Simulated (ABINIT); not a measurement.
**Optical-spectrum calculation of Ge (part 1 of 2)**

System: Ge (2 atoms in the cell).
Method: Kohn-Sham DFT of a periodic cell, LDA, PseudoDojo NC SR LDA v0.4.1 standard, no spin polarisation (ABINIT 10.8.3).

The structure derives from a Materials Project entry.

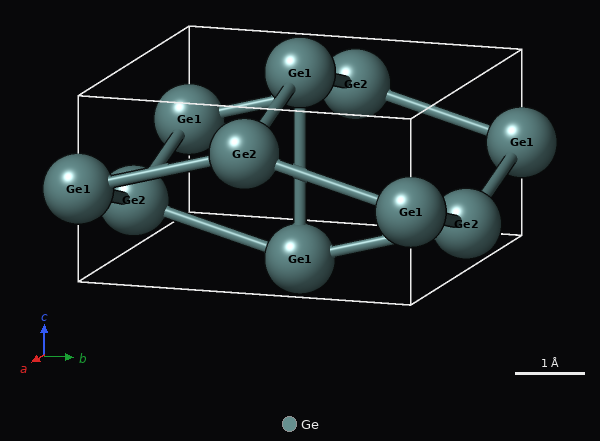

Fig. 1: The input geometry (ball-and-stick view of the cell 2 times as large as that of the calculation, set on its symmetry axes, seen slightly off an axis; atoms are numbered from 1 in the order of the input). Near neighbours in the crystal (not all of them lie inside the picture): Ge has 6 Ge at 2.67 to 2.79 Å.

Results in brief:

| quantity | value |
| --- | --- |
| outcome | converged |
| space group (tolerance 0.01 Å) | I4₁/amd (141) |
| electrons treated | 28 |
| free energy | −4856.0253 eV |
| Fermi energy of the self-consistent step | 5.434 eV |
| gap on the k-point mesh | none (metallic) |
| pressure | −5.04 GPa |
| largest force (length of the vector) | under 0.001 eV/Å |
| hardware | 1 thread of Arm Neoverse V2, 24 GiB of memory available, shared host |

Notes:

Points of doubt noted for this run: cutoff too low for stress; no intraband term. The cell is under a tension of 5.0 GPa at this level, so it is not at its equilibrium volume.

The input:
```
ndtset 3

pp_dirpath "./"
pseudos "Ge.upf"

acell 3.8998406021 3.8998406021 3.8998406021 Angstrom
rprim
    -0.6601525502     0.6601525502     0.3583255794
     0.6601525502    -0.6601525502     0.3583255794
     0.6601525502     0.6601525502    -0.3583255794
ntypat 1
znucl 32
natom 2
typat 1 1
xred
            1/2            1/2            0.0
            1/4            3/4            1/2

ecut 35.0

ngkpt 12 12 12
nshiftk 1
shiftk 0.0 0.0 0.0
istwfk *1

ixc 7

occopt 3
tsmear 0.05 eV

nstep 80

iomode 3
prteig 0
prtebands 0

nband1 18
tolvrs1 1.0e-12
prtden1 1
prtwf1 0
kptopt1 1

iscf2 -3
getden2 1
nband2 26
nbdbuf2 4
tolwfr2 1.0e-12
nstep2 120
prtden2 0
kptopt2 1

optdriver3 8
wfk_task3 "wfk_optics_fullbz"
getwfk3 2
nband3 22
kptopt3 1
prtevk3 1
inclvkb3 2
```

File optic.abi:
```
&FILES
 ddkfile_1 = 'runo_DS3_1_EVK.nc',
 ddkfile_2 = 'runo_DS3_2_EVK.nc',
 ddkfile_3 = 'runo_DS3_3_EVK.nc',
 wfkfile = 'runo_DS3_WFK.nc'
/
&PARAMETERS
 broadening = 0.007350,
 domega = 0.002,
 maxomega = 0.8,
 scissor = 0.000000,
 tolerance = 0.002
/
&COMPUTATIONS
 num_lin_comp = 2,
 lin_comp = 11,33,
 num_nonlin_comp = 0
/
```

Run as:
```bash
abinit run.abi > log 2>&1
optic optic.abi > optic.log 2>&1
```

The program's output:
```
.Version 10.8.3 of ABINIT
 DATASET    1 : space group I4_1/a m d (#141); Bravais tI (body-center tetrag.)
================================================================================
 Values of the parameters that define the memory need for DATASET  1.
     intxc =       0    ionmov =       0      iscf =       7    lmnmax =       6
     lnmax =       6     mgfft =      40  mpssoang =       3    mqgrid =    3001
     natom =       2  nloc_mem =       1    nspden =       1   nspinor =       1
    nsppol =       1      nsym =      16    n1xccc =    2501    ntypat =       1
    occopt =       3   xclevel =       1
       mpw =        2504          nfft =       64000          nkpt =         163
================================================================================
================================================================================

 DATASET    2 : space group I4_1/a m d (#141); Bravais tI (body-center tetrag.)
================================================================================
 Values of the parameters that define the memory need for DATASET  2.
     intxc =       0    ionmov =       0      iscf =      -3    lmnmax =       6
     lnmax =       6     mgfft =      40  mpssoang =       3    mqgrid =    3001
     natom =       2  nloc_mem =       1    nspden =       1   nspinor =       1
    nsppol =       1      nsym =      16    n1xccc =    2501    ntypat =       1
    occopt =       3   xclevel =       1
       mpw =        2504          nfft =       64000          nkpt =         163
================================================================================
================================================================================

 DATASET    3 : space group I4_1/a m d (#141); Bravais tI (body-center tetrag.)
================================================================================
 Values of the parameters that define the memory need for DATASET  3.
     intxc =       0    ionmov =       0      iscf =       7    lmnmax =       6
     lnmax =       6     mgfft =      40  mpssoang =       3    mqgrid =    3001
     natom =       2  nloc_mem =       1    nspden =       1   nspinor =       1
    nsppol =       1      nsym =      16    n1xccc =    2501    ntypat =       1
    occopt =       3   xclevel =       1
       mpw =        2504          nfft =       64000          nkpt =         163
================================================================================
================================================================================

--------------------------------------------------------------------------------
------------- Echo of variables that govern the present computation ------------
--------------------------------------------------------------------------------
 -outvars: echo values of preprocessed input variables --------
            acell      7.3696306727E+00  7.3696306727E+00  7.3696306727E+00 Bohr
              amu      7.26100000E+01
             ecut      3.50000000E+01 Hartree
           getden1          0
           getden2          1
           getden3          0
           getwfk1          0
           getwfk2          0
           getwfk3          2
             iscf1          7
             iscf2         -3
             iscf3          7
                       outvar_i_n : Printing only first  50 k-points.
              ixc           7
           jdtset        1    2    3
                       outvar_i_n : Printing only first  50 k-points.
         kptrlatt       12    0    0      0   12    0      0    0   12
          kptrlen      6.33774523E+01
            natom           2
            nband1         18
            nband2         26
            nband3         22
           nbdbuf1          0
           nbdbuf2          4
           nbdbuf3          0
           ndtset           3
            ngfft          40      40      40
             nkpt         163
            nstep1         80
            nstep2        120
            nstep3         80
             nsym          16
           ntypat           1
                       prtocc : prtvol=0, do not print more k-points.
                       prtocc : prtvol=0, do not print more k-points.
                       prtocc : prtvol=0, do not print more k-points.
           occopt           3
        optdriver1          0
        optdriver2          0
        optdriver3          8
           prtden1          1
           prtden2          0
           prtden3          1
        prtebands           0
           prteig           0
           prtevk1          0
           prtevk2          0
           prtevk3          1
            prtwf1          0
            prtwf2          1
            prtwf3          1
            rprim     -6.6015255020E-01  6.6015255020E-01  3.5832557940E-01
                       6.6015255020E-01 -6.6015255020E-01  3.5832557940E-01
                       6.6015255020E-01  6.6015255020E-01 -3.5832557940E-01
          spgroup         141
           tolvrs1     1.00000000E-12
           tolvrs2     0.00000000E+00
           tolvrs3     0.00000000E+00
           tolwfr1     0.00000000E+00
           tolwfr2     1.00000000E-12
           tolwfr3     0.00000000E+00
           tsmear      1.83746611E-03 Hartree
            typat      1  1
         wfk_task1          0
         wfk_task2          0
         wfk_task3          7
                       outvars : Printing only first  50 k-points.
           xangst     -8.5082413722E-17  9.9095588627E-17  1.3974126433E+00
                       2.5744897188E+00  9.2089001175E-17  6.9870632166E-01
            xcart     -1.6078246007E-16  1.8726352279E-16  2.6407271807E+00
                       4.8650804826E+00  1.7402299143E-16  1.3203635904E+00
             xred      5.0000000000E-01  5.0000000000E-01  2.7215441573E-18
                       2.5000000000E-01  7.5000000000E-01  5.0000000000E-01
            znucl       32.00000

================================================================================

 chkinp: Checking input parameters for consistency, jdtset=   1.

 chkinp: Checking input parameters for consistency, jdtset=   2.

 chkinp: Checking input parameters for consistency, jdtset=   3.

================================================================================
== DATASET  1 ==================================================================

--- !DatasetInfo
iteration_state: {dtset: 1, }
dimensions: {natom: 2, nkpt: 163, mband: 18, nsppol: 1, nspinor: 1, nspden: 1, mpw: 2504, }
cutoff_energies: {ecut:  35.0, pawecutdg:  -1.0, }
electrons: {nelect:   2.80000000E+01, charge:   0.00000000E+00, occopt:   3.00000000E+00, tsmear:   1.83746611E-03, }
meta: {optdriver: 0, ionmov: 0, optcell: 0, iscf: 7, paral_kgb: 0, }
...

 Exchange-correlation functional for the present dataset will be:
  LDA: Perdew-Wang 92 LSD fit to Ceperley-Alder data - ixc=7
  J.P.Perdew and Y.Wang, PRB 45, 13244 (1992)

 Real(R)+Recip(G) space primitive vectors, cartesian coordinates (Bohr,Bohr^-1):
 R(1)= -4.8650805  4.8650805  2.6407272  G(1)=  0.0000000  0.1027732  0.1893418
 R(2)=  4.8650805 -4.8650805  2.6407272  G(2)=  0.1027732  0.0000000  0.1893418
 R(3)=  4.8650805  4.8650805 -2.6407272  G(3)=  0.1027732  0.1027732  0.0000000
 Unit cell volume ucvol=  2.5001357E+02 bohr^3
 Angles (23,13,12)=  9.73769836E+01  9.73769836E+01  1.38005201E+02 degrees

 getcut: wavevector=  0.0000  0.0000  0.0000  ngfft=  40  40  40
         ecut(hartree)=     35.000   => boxcut(ratio)=   2.03889

--- Pseudopotential description ------------------------------------------------
- pspini: atom type   1  psp file is ./Ge.upf
  32.00000  14.00000  201201                  znucl, zion, pspdat
12 -1012 2 -1 1524                            pspcod,pspxc,lmax,lloc,mmax
     nproj     2     2     2

   1.69653809E+03                                ecore*ucvol(ha*bohr**3)
--------------------------------------------------------------------------------

================================================================================

--- !BeginCycle
iteration_state: {dtset: 1, }
solver: {iscf: 7, nstep: 80, nline: 4, wfoptalg: 0, }
tolerances: {tolvrs: 1.00E-12, }
...

     iter   Etot(hartree)      deltaE(h)  residm     vres2
 ETOT  1  -177.24355796288    -1.772E+02 8.969E-01 3.240E+01
 ETOT  2  -178.45111872613    -1.208E+00 1.002E-01 2.271E+01
 ETOT  3  -178.45519189759    -4.073E-03 5.182E-03 2.616E+00
 ETOT  4  -178.45554828208    -3.564E-04 2.568E-03 5.276E-01
 ETOT  5  -178.45563851332    -9.023E-05 1.355E-03 5.661E-04
 ETOT  6  -178.45563861418    -1.009E-07 1.394E-03 1.801E-05
 ETOT  7  -178.45563861705    -2.878E-09 6.703E-04 1.441E-06
 ETOT  8  -178.45563861730    -2.466E-10 3.491E-04 4.947E-11
 ETOT  9  -178.45563861730     5.969E-13 4.133E-04 1.273E-12
 ETOT 10  -178.45563861730    -3.610E-12 1.416E-04 2.074E-14

 At SCF step   10       vres2   =  2.07E-14 < tolvrs=  1.00E-12 =>converged.

 Cartesian components of stress tensor (hartree/bohr^3)
  sigma(1 1)=  1.84634844E-04  sigma(3 2)=  0.00000000E+00
  sigma(2 2)=  1.84634844E-04  sigma(3 1)=  0.00000000E+00
  sigma(3 3)=  1.44657427E-04  sigma(2 1)=  0.00000000E+00
```
